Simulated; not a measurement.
# Mo13S27 (charge −1): geometry relaxation (part 1 of 3)

Mo13S27 (defect cell, 40 atoms in the cell, total charge −1), computed with DFT PBE, scalar-relativistic, plane waves, PAW, spin-polarised.

The structure derives from a Materials Project entry. It belongs to a series of runs on one base structure; here: S interstitial, charge -1, atoms relaxed at the host's cell. Figures and captions count atoms from 1; the log counts them from 0 in places.

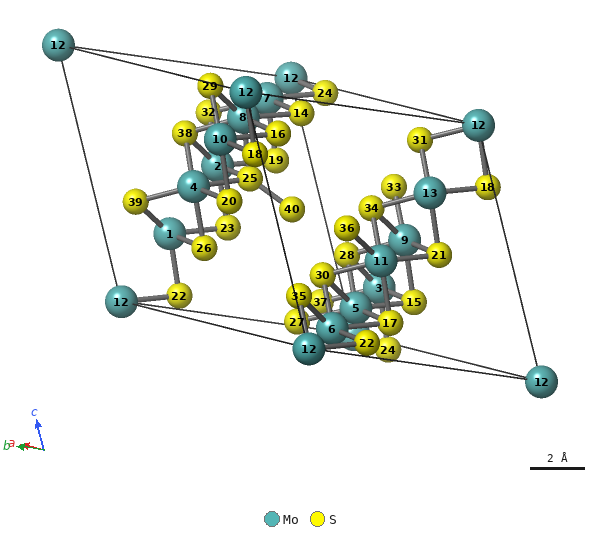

The starting structure (ball-and-stick view of the cell of the calculation, seen at an oblique angle; atoms are numbered from 1 in the order of the input). An atom can appear more than once, as a periodic image. Near neighbours in the periodic cell (some may lie outside the picture): Mo has 6 S at 2.38 to 2.44 Å; S has 3 Mo at 2.39 to 2.44 Å; S has 3 Mo at 2.38 to 2.39 Å and 1 S at 1.98 Å; S has 1 S at 1.98 Å.

Input
```yaml
crystal:
  lattice:
    - [-1.5925883304, -6.4363691089, -7.4383322291]
    - [-4.7777649912, 4.5974065063, -7.4383322291]
    - [6.3703533216, 1.8389626025, -7.4383322291]
  atoms:
    - { symbol: Mo, position: [0.9221905976, 0.7684897546, 0.3070285211] }
    - { symbol: Mo, position: [0.8512278801, 0.5370370885, 0.6151251096] }
    - { symbol: Mo, position: [0.6917306852, 0.0752209517, 0.2284202746] }
    - { symbol: Mo, position: [0.6155694873, 0.8513852557, 0.5366145786] }
    - { symbol: Mo, position: [0.4604603367, 0.3827326716, 0.1520475178] }
    - { symbol: Mo, position: [0.2287790968, 0.6918074564, 0.0747308162] }
    - { symbol: Mo, position: [0.7684202094, 0.307487929, 0.9217916357] }
    - { symbol: Mo, position: [0.5369463208, 0.6155969914, 0.8508492756] }
    - { symbol: Mo, position: [0.3826865651, 0.1525312022, 0.4600918432] }
    - { symbol: Mo, position: [0.3074257353, 0.9222841574, 0.7680494512] }
    - { symbol: Mo, position: [0.1524141947, 0.4605209418, 0.3822960634] }
    - { symbol: Mo, position: [-0.0014231397, -0.0013430839, -0.0017995494] }
    - { symbol: Mo, position: [0.075121508, 0.2288656388, 0.6913274024] }
    - { symbol: S, position: [0.518933882, 0.3669644207, 0.902323267] }
    - { symbol: S, position: [0.4415242678, 0.1331754242, 0.2101590404] }
    - { symbol: S, position: [0.2899783913, 0.6723405694, 0.8259166477] }
    - { symbol: S, position: [0.2105141661, 0.4415951591, 0.1327323989] }
    - { symbol: S, position: [0.0579504614, 0.9790169908, 0.7488413518] }
    - { symbol: S, position: [0.8262924231, 0.2900637815, 0.6718486997] }
    - { symbol: S, position: [0.3669643288, 0.9028014377, 0.5185773685] }
    - { symbol: S, position: [0.1331410174, 0.2105747558, 0.4411266552] }
    - { symbol: S, position: [0.9789493969, 0.749279972, 0.0575454595] }
    - { symbol: S, position: [0.9027061882, 0.5190099135, 0.3665028358] }
    - { symbol: S, position: [0.7492076998, 0.058001629, 0.9785950621] }
    - { symbol: S, position: [0.6016024987, 0.6028193127, 0.6023833873], spin: 0.2 }
    - { symbol: S, position: [0.6722281071, 0.8264207008, 0.2896687583] }
    - { symbol: S, position: [0.6596708216, 0.5032575682, 0.0470114007] }
    - { symbol: S, position: [0.5807717536, 0.2701178206, 0.3500237942], spin: 0.2 }
    - { symbol: S, position: [0.425918195, 0.8152348163, 0.9687527922] }
    - { symbol: S, position: [0.3479407675, 0.5828397789, 0.2744148129], spin: 0.2 }
    - { symbol: S, position: [0.1965723574, 0.1201102621, 0.8893804314] }
    - { symbol: S, position: [0.9691340303, 0.4259954186, 0.8147695052] }
    - { symbol: S, position: [0.5031987299, 0.0475419294, 0.6593263166] }
    - { symbol: S, position: [0.2731829194, 0.3508387086, 0.5791567929], spin: 0.2 }
    - { symbol: S, position: [0.1199995799, 0.889842726, 0.1962073557] }
    - { symbol: S, position: [0.0473934135, 0.6597439701, 0.5028125391] }
    - { symbol: S, position: [0.8897703719, 0.1966912667, 0.1196084997] }
    - { symbol: S, position: [0.7367653339, 0.736795215, 0.7364024935] }
    - { symbol: S, position: [0.8152345656, 0.969236478, 0.4255152165] }
    - { symbol: S, position: [0.5155580219, 0.5159562825, 0.509107923], spin: 0.2 }
  host:
    lattice:
      - [1.5925883304, 0.9194813013, 7.4383322291]
      - [-1.5925883304, 0.9194813013, 7.4383322291]
      - [0.0, -1.8389626025, 7.4383322291]
    atoms:
      - { symbol: Mo, position: [0.9997777681, 0.9997777681, 0.9997777681] }
      - { symbol: S, position: [0.4031330807, 0.4031330807, 0.4031330807] }
      - { symbol: S, position: [0.2630901512, 0.2630901512, 0.2630901512] }
total_charge: -1
basis:
  ecutwfc: 420
  xc_grid: 2
kpoints:
  mp_grid: { grid: [2, 2, 2], shift: [0.5, 0.5, 0.5] }
hamiltonian:
  xc: pbe
scf:
  occupations: { method: gaussian, width: 0.01 }
output:
  forces: true
  stress: false
  eigenvalues: true
  populations: true
  charged_corrections:
    defect_position: [0.48317308, 0.48076923, 0.47355769]
    epsilon: [[12.8691, 0.0, 0.0], [0.0, 12.8691, 0.0], [0.0, 0.0, 3.2679]]
  write_density: true
  write_potential: true
  elf: true
  volumetric_format: npy
magnetization:
  spin_polarized: true
relax:
  adjacent_minimum: "off"
  f_tol: 0.025
  max_steps: 45
```

Hardware: 4 threads of AMD EPYC (Zen 3), 64 GiB of memory available, shared host.

Command:
```bash
dft run input.yaml --threads 4 --pin off --max-ram 10240MiB --backend cpu --events-out ev --progress --plain --runs-dir out
```

The program's output
```
Engine: dft, x86_64-unknown-linux-gnu
Pseudopotentials: kind: paw
Pseudopotential: Mo, paw, valence charge 14, recommended cutoff 420 eV (normal), Mo.paw
Pseudopotential: S, paw, valence charge 6, recommended cutoff 420 eV (normal), S.paw
Functional definition: PBE
  parameter kappa = 0.804
  parameter beta = 0.06672455060314922
  exchange = pbe_x(kappa = kappa, mu = beta*pi^2/3)
  correlation = pbe_c(beta = beta)
Crystal: 40 atoms, lattice volume = 849.604 Å³
Basis set: ecut = 420 eV, 16615 PW (Γ), exchange–correlation on 144×144×144 points (8 copies of the dense FFT grid, shifted against one another)
Bands: 213, of which v1, the nominal top of the filled ones, is band 173 counted from 1 (172 counted from 0)
Symmetry: 1 space group operations
Space group: P1 (ITA 1), of the structure as read, at distance tolerance 9.5e-5 Å
Magnetic group: BNS 1.1 (UNI 1), of the structure as read, at distance tolerance 9.5e-5 Å
k-points: 4 of 8 (time reversal used)
Non-local potential: Mo, projectors of the file, l = 0: 3, l = 1: 2, l = 2: 2, l = 3: 1
Non-local potential: S, projectors of the file, l = 0: 2, l = 1: 2, l = 2: 2
PAW form: soft (Blöchl's): semilocal exchange-correlation on the pseudo side does not see the compensation charge
PAW one-centre angular grid: Mo, 590 points (default); XC on 64 Gauss nodes
PAW one-centre angular grid: S, 110 points (default); XC on 64 Gauss nodes
Initial density: superposition of atomic densities (chi_scale 0.1, normalization cell)
Starting moments: Σ|m| = 1 μB on 5 of 40 sites
Initial wavefunctions: pseudopotential atomic-orbital guess
Functional: x = pbe(κ = 0.804, μ = 0.2195149727645171), c = pbe(β = 0.06672455060314922)
SCF iter   1: F=—  HF=-88824.654207 eV  |F-HF|=—  |Δ(HF+E_count)|=         —  Δρ=4.27e-2 (↑4.21e-2 ↓4.27e-2)  dr2=1.02e2  dr2_m=1.93e-2  M=0.536 μB ∫|m|=0.571 μB  β_m=0.30  ethr=3.10e-3  ⟨swp⟩=5.8  Hψ=6366  notcnv=0  defer=116
Mixer restart at iter 1: flushing history
preconditioner: auto → Resta (q_TF=auto, 2.348 Å⁻¹)  ε∞=6.2  [insulator: Δε(μ)=0.046 eV  Ē_g=8.637 eV  σ=0.010 eV  W_gap=0.68  n_scr=208 (ndim 8)  ℏωp=19.8 eV  f_vac=0.144  D(μ)=42.22/eV (n_scr^D=378)  ε∞_Penn≈6.2]
spin=Collinear: Resta preconditioning applied to the charge; magnetization (m = ρ↑ − ρ↓) channel mixes plain (no charge-response kernel on spin).
SCF iter   2: F=—  HF=-88809.855441 eV  |F-HF|=—  |Δ(HF+E_count)|=    1.48e1  Δρ=1.94e-2 (↑1.85e-2 ↓1.94e-2)  dr2=1.32e1  dr2_m=1.59e-2  M=0.954 μB ∫|m|=0.965 μB  β_m=0.38  ethr=3.10e-3  ⟨swp⟩=3.0  Hψ=3337  notcnv=0  defer=271
SCF iter   3: F=—  HF=-88808.291444 eV  |F-HF|=—  |Δ(HF+E_count)|=    1.56e0  Δρ=8.54e-3 (↑8.52e-3 ↓8.54e-3)  dr2=3.07e0  dr2_m=1.19e-2  M=0.962 μB ∫|m|=0.970 μB  β_m=0.69  ethr=3.10e-3  ⟨swp⟩=2.1  Hψ=2708  notcnv=0  defer=264
SCF iter   4: F=—  HF=-88808.231672 eV  |F-HF|=—  |Δ(HF+E_count)|=   5.98e-2  Δρ=5.94e-3 (↑5.94e-3 ↓4.62e-3)  dr2=2.23e0  dr2_m=1.45e-2  M=0.920 μB ∫|m|=0.939 μB  β_m=0.56  ethr=8.90e-4  ⟨swp⟩=3.4  Hψ=2537  notcnv=0  defer=264
SCF iter   5: F=—  HF=-88808.038763 eV  |F-HF|=—  |Δ(HF+E_count)|=   1.93e-1  Δρ=2.87e-3 (↑2.87e-3 ↓2.10e-3)  dr2=3.74e-1  dr2_m=6.22e-3  M=0.987 μB ∫|m|=1.008 μB  β_m=0.63  ethr=6.46e-4  ⟨swp⟩=3.4  Hψ=1880  notcnv=0  defer=264
SCF iter   6: F=—  HF=-88808.000567 eV  |F-HF|=—  |Δ(HF+E_count)|=   3.82e-2  Δρ=8.69e-4 (↑8.69e-4 ↓6.84e-4)  dr2=4.14e-2  dr2_m=7.26e-4  M=1.000 μB ∫|m|=1.029 μB  β_m=0.73  ethr=1.08e-4  ⟨swp⟩=3.9  Hψ=2506  notcnv=0  defer=253
SCF iter   7: F=—  HF=-88808.010817 eV  |F-HF|=—  |Δ(HF+E_count)|=         —  Δρ=5.72e-4 (↑5.72e-4 ↓5.20e-4)  dr2=3.16e-2  dr2_m=5.12e-5  M=1.000 μB ∫|m|=1.040 μB  β_m=0.73  ethr=1.20e-5  ⟨swp⟩=4.2  Hψ=2482  notcnv=0  defer=253
SCF iter   8: F=—  HF=-88808.017134 eV  |F-HF|=—  |Δ(HF+E_count)|=   6.32e-3  Δρ=9.19e-4 (↑9.19e-4 ↓7.60e-4)  dr2=7.28e-2  dr2_m=1.11e-4  M=1.000 μB ∫|m|=1.043 μB  β_m=0.52  ethr=9.17e-6  ⟨swp⟩=6.0  Hψ=2892  notcnv=0  defer=253  recentre
SCF iter   9: F=—  HF=-88808.011094 eV  |F-HF|=—  |Δ(HF+E_count)|=   6.04e-3  Δρ=3.24e-4 (↑3.24e-4 ↓2.97e-4)  dr2=1.02e-2  dr2_m=1.65e-5  M=1.000 μB ∫|m|=1.042 μB  β_m=0.69  ethr=9.17e-6  ⟨swp⟩=5.2  Hψ=2567  notcnv=0  defer=253
SCF iter  10: F=—  HF=-88808.011822 eV  |F-HF|=—  |Δ(HF+E_count)|=   7.29e-4  Δρ=2.46e-4 (↑2.46e-4 ↓1.91e-4)  dr2=4.78e-3  dr2_m=1.41e-5  M=1.000 μB ∫|m|=1.044 μB  β_m=0.48  ethr=2.95e-6  ⟨swp⟩=2.0  Hψ=2129  notcnv=0  defer=253
SCF iter  11: F=—  HF=-88808.011504 eV  |F-HF|=—  |Δ(HF+E_count)|=   3.18e-4  Δρ=4.20e-5 (↑4.20e-5 ↓3.66e-5)  dr2=8.40e-5  dr2_m=2.44e-6  M=1.000 μB ∫|m|=1.044 μB  β_m=0.73  ethr=1.39e-6  ⟨swp⟩=2.0  Hψ=1882  notcnv=0  defer=253
SCF iter  12: F=—  HF=-88808.011613 eV  |F-HF|=—  |Δ(HF+E_count)|=   1.09e-4  Δρ=2.43e-5 (↑2.43e-5 ↓1.95e-5)  dr2=3.84e-5  dr2_m=3.76e-7  M=1.000 μB ∫|m|=1.044 μB  β_m=0.72  ethr=2.43e-8  ⟨swp⟩=3.0  Hψ=2786  notcnv=0  defer=253
SCF iter  13: F=—  HF=-88808.011627 eV  |F-HF|=—  |Δ(HF+E_count)|=   1.44e-5  Δρ=2.91e-5 (↑2.91e-5 ↓2.50e-5)  dr2=6.84e-5  dr2_m=1.91e-7  M=1.000 μB ∫|m|=1.043 μB  β_m=0.53  ethr=1.11e-8  ⟨swp⟩=2.1  Hψ=2436  notcnv=0  defer=253
SCF iter  14: F=—  HF=-88808.011623 eV  |F-HF|=—  |Δ(HF+E_count)|=   4.53e-6  Δρ=1.00e-5 (↑1.00e-5 ↓7.74e-6)  dr2=5.73e-6  dr2_m=6.77e-8  M=1.000 μB ∫|m|=1.043 μB  β_m=0.75  ethr=4.53e-9  ⟨swp⟩=17.1  Hψ=15262  notcnv=0
SCF iter  15: F=-88808.011621 eV  HF=-88808.011623 eV  |F-HF|=1.99e-6  |Δ(HF+E_count)|=   5.49e-7  Δρ=5.16e-6 (↑5.16e-6 ↓5.04e-6)  dr2=2.50e-6  dr2_m=6.21e-9  M=1.000 μB ∫|m|=1.043 μB  ethr=1.66e-9  ⟨swp⟩=11.0  Hψ=12741  notcnv=0
SCF 1 converged in 15 iterations: F = -88808.011621 eV  dr2 = 2.50e-6
  greatest PAW one-centre occupation: 0.998 electrons in one spin orbital (limit 2), on the Mo atom at site 3 (counted from 0), in its partial waves of l = 0
relax step   1: F+E_penalty+E_count = -88808.01162147 eV  Δ(F+E_penalty+E_count) = +0.000e0 eV  max|allowed force component| = 6.525e-1 eV/Å  Δτ_max = 0.0000 Å  (15 SCF iters, dr2 threshold 1.56e-5 eV, accepted)
Initial density: handed on by an earlier stage of this run
Starting moments: Σ|m| = 1 μB on 5 of 40 sites; this step starts from the density that it was given
Initial wavefunctions: those handed on with the density
iter 1 solved again at ethr=3.84e-5 eV; its pass at ethr=3.10e-3 eV (dr2=1.32e-1 eV) is discarded
SCF iter   1: F=—  HF=-88808.107472 eV  |F-HF|=—  |Δ(HF+E_count)|=         —  Δρ=2.46e-3 (↑2.46e-3 ↓2.45e-3)  dr2=1.35e-1  dr2_m=2.08e-3  M=1.000 μB ∫|m|=1.054 μB  β_m=0.65  ethr=3.84e-5  ⟨swp⟩=2.0  Hψ=5928  notcnv=0  defer=240
preconditioner: auto → Resta (q_TF=auto, 2.348 Å⁻¹)  ε∞=7.6  [insulator: Δε(μ)=0.077 eV  Ē_g=7.696 eV  σ=0.010 eV  W_gap=1.00  n_scr=208 (ndim 8)  ℏωp=19.8 eV  f_vac=0.162  D(μ)=0.00/eV (n_scr^D=0)  ε∞_Penn≈7.6]
spin=Collinear: Resta preconditioning applied to the charge; magnetization (m = ρ↑ − ρ↓) channel mixes plain (no charge-response kernel on spin).
SCF iter   2: F=—  HF=-88808.087773 eV  |F-HF|=—  |Δ(HF+E_count)|=   1.97e-2  Δρ=1.10e-3 (↑1.10e-3 ↓1.10e-3)  dr2=3.40e-2  dr2_m=4.51e-4  M=1.000 μB ∫|m|=1.058 μB  β_m=0.60  ethr=3.84e-5  ⟨swp⟩=2.5  Hψ=2768  notcnv=0  defer=240
SCF iter   3: F=—  HF=-88808.087575 eV  |F-HF|=—  |Δ(HF+E_count)|=   1.99e-4  Δρ=6.69e-4 (↑6.69e-4 ↓6.68e-4)  dr2=2.69e-2  dr2_m=1.48e-4  M=1.000 μB ∫|m|=1.060 μB  β_m=0.59  ethr=9.86e-6  ⟨swp⟩=2.9  Hψ=2587  notcnv=0  defer=240
SCF iter   4: F=—  HF=-88808.085795 eV  |F-HF|=—  |Δ(HF+E_count)|=   1.78e-3  Δρ=1.89e-4 (↑1.89e-4 ↓1.64e-4)  dr2=1.42e-3  dr2_m=1.68e-5  M=1.000 μB ∫|m|=1.062 μB  β_m=0.63  ethr=7.81e-6  ⟨swp⟩=2.0  Hψ=2238  notcnv=0  defer=240
SCF iter   5: F=—  HF=-88808.085900 eV  |F-HF|=—  |Δ(HF+E_count)|=   1.05e-4  Δρ=9.73e-5 (↑9.16e-5 ↓9.73e-5)  dr2=5.85e-4  dr2_m=3.47e-6  M=1.000 μB ∫|m|=1.063 μB  β_m=0.62  ethr=4.13e-7  ⟨swp⟩=2.0  Hψ=2548  notcnv=0  defer=240
SCF iter   6: F=—  HF=-88808.085904 eV  |F-HF|=—  |Δ(HF+E_count)|=   4.06e-6  Δρ=4.63e-5 (↑4.63e-5 ↓4.32e-5)  dr2=1.47e-4  dr2_m=8.67e-7  M=1.000 μB ∫|m|=1.064 μB  β_m=0.57  ethr=1.70e-7  ⟨swp⟩=2.0  Hψ=2275  notcnv=0  defer=240
iter 7 did not close the SCF: its close was put off for a magnetic moment that had not settled (scf_convergence_deferred on its scf_iter line)
SCF iter   7: F=-88808.085899 eV  HF=-88808.085907 eV  |F-HF|=7.15e-6  |Δ(HF+E_count)|=   2.89e-6  Δρ=2.17e-5 (↑2.17e-5 ↓2.07e-5)  dr2=2.64e-5  dr2_m=2.43e-7  M=1.000 μB ∫|m|=1.064 μB  β_m=0.66  ethr=7.71e-9  ⟨swp⟩=17.5  Hψ=15623  notcnv=0
SCF iter   8: F=-88808.085910 eV  HF=-88808.085910 eV  |F-HF|=3.20e-7  |Δ(HF+E_count)|=   3.81e-6  Δρ=8.96e-6 (↑8.96e-6 ↓8.57e-6)  dr2=5.41e-6  dr2_m=4.42e-8  M=1.000 μB ∫|m|=1.064 μB  ethr=7.66e-9  ⟨swp⟩=9.0  Hψ=12767  notcnv=0
SCF 2 converged in 8 iterations: F = -88808.085910 eV  dr2 = 5.41e-6
[... from here on the iterations of each SCF are left out, up to the last one ...]
relax step   2: F+E_penalty+E_count = -88808.08591014 eV  Δ(F+E_penalty+E_count) = -7.429e-2 eV  max|allowed force component| = 2.545e-1 eV/Å  Δτ_max = 0.1115 Å  (8 SCF iters, dr2 threshold 2.66e-5 eV, accepted)
preconditioner: auto → Resta (q_TF=auto, 2.348 Å⁻¹)  ε∞=7.6  [insulator: Δε(μ)=0.088 eV  Ē_g=7.691 eV  σ=0.010 eV  W_gap=1.00  n_scr=208 (ndim 8)  ℏωp=19.8 eV  f_vac=0.162  D(μ)=0.00/eV (n_scr^D=0)  ε∞_Penn≈7.6]
spin=Collinear: Resta preconditioning applied to the charge; magnetization (m = ρ↑ − ρ↓) channel mixes plain (no charge-response kernel on spin).
SCF 3 converged in 8 iterations: F = -88808.105415 eV  dr2 = 1.07e-6
relax step   3: F+E_penalty+E_count = -88808.10541490 eV  Δ(F+E_penalty+E_count) = -1.950e-2 eV  max|allowed force component| = 9.422e-2 eV/Å  Δτ_max = 0.0384 Å  (8 SCF iters, dr2 threshold 4.05e-6 eV, accepted)
preconditioner: auto → Resta (q_TF=auto, 2.348 Å⁻¹)  ε∞=7.6  [insulator: Δε(μ)=0.087 eV  Ē_g=7.692 eV  σ=0.010 eV  W_gap=1.00  n_scr=208 (ndim 8)  ℏωp=19.8 eV  f_vac=0.162  D(μ)=0.00/eV (n_scr^D=0)  ε∞_Penn≈7.6]
spin=Collinear: Resta preconditioning applied to the charge; magnetization (m = ρ↑ − ρ↓) channel mixes plain (no charge-response kernel on spin).
SCF 4 converged in 7 iterations: F = -88808.106719 eV  dr2 = 5.64e-7
relax step   4: F+E_penalty+E_count = -88808.10671941 eV  Δ(F+E_penalty+E_count) = -1.305e-3 eV  max|allowed force component| = 1.943e-2 eV/Å  Δτ_max = 0.0178 Å  (7 SCF iters, dr2 threshold 1.22e-6 eV, accepted)
iter 1 solved again at ethr=1.38e-10 eV; its pass at ethr=3.10e-3 eV (dr2=4.76e-7 eV) is discarded
SCF iter   1: F=—  HF=-88808.106720 eV  |F-HF|=—  |Δ(HF+E_count)|=         —  Δρ=2.38e-6 (↑2.38e-6 ↓2.32e-6)  dr2=4.74e-7  dr2_m=8.14e-10  M=1.000 μB ∫|m|=1.060 μB  β_m=0.65  ethr=1.38e-10  ⟨swp⟩=1.0  Hψ=3984  notcnv=0
preconditioner: auto → Resta (q_TF=auto, 2.348 Å⁻¹)  ε∞=7.6  [insulator: Δε(μ)=0.088 eV  Ē_g=7.692 eV  σ=0.010 eV  W_gap=1.00  n_scr=208 (ndim 8)  ℏωp=19.8 eV  f_vac=0.162  D(μ)=0.00/eV (n_scr^D=0)  ε∞_Penn≈7.6]
spin=Collinear: Resta preconditioning applied to the charge; magnetization (m = ρ↑ − ρ↓) channel mixes plain (no charge-response kernel on spin).
SCF iter   2: F=—  HF=-88808.106720 eV  |F-HF|=—  |Δ(HF+E_count)|=   8.52e-8  Δρ=2.35e-6 (↑2.35e-6 ↓2.03e-6)  dr2=4.59e-7  dr2_m=9.25e-10  M=1.000 μB ∫|m|=1.060 μB  β_m=0.37  ethr=1.37e-10  ⟨swp⟩=2.0  Hψ=2362  notcnv=0
SCF iter   3: F=-88808.106720 eV  HF=-88808.106720 eV  |F-HF|=2.15e-8  |Δ(HF+E_count)|=   3.43e-8  Δρ=9.41e-7 (↑9.38e-7 ↓9.41e-7)  dr2=8.66e-8  dr2_m=2.40e-10  M=1.000 μB ∫|m|=1.060 μB  ethr=2.90e-11  ⟨swp⟩=7.0  Hψ=10574  notcnv=0
SCF 5 converged in 3 iterations: F = -88808.106720 eV  dr2 = 8.66e-8
relax step   5: F+E_penalty+E_count = -88808.10671975 eV  Δ(F+E_penalty+E_count) = -3.438e-7 eV  max|allowed force component| = 1.947e-2 eV/Å  Δτ_max = 0.0000 Å  (3 SCF iters, accepted)
```

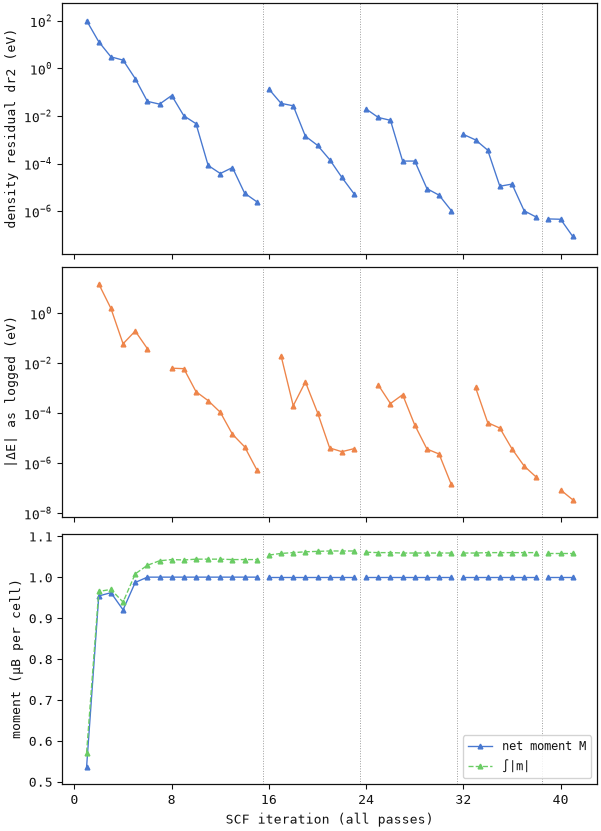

Convergence of the self-consistent field: density residual dr2, size of the energy change and magnetic moment against the SCF iteration. The dotted lines part the SCF passes of the relaxation: geometry steps, rejected trials and re-solves on a re-selected basis. The 5 passes take 3 to 15 iterations each, 41 in all. The net moment goes from 0.5 to 1.0 μB per cell.

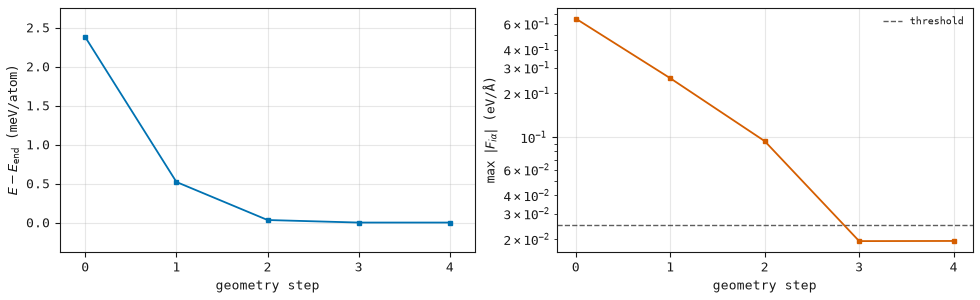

Progress of the relaxation, step by step (the first geometry is step 0 here and step 1 in the log).

Run time: the PBE relaxation behind this (40 atoms in its input) took 5.8 min of wall time on 4 threads of AMD EPYC 7R43 (Zen 3). The machine was shared, so the time is rough. The program was a development build.
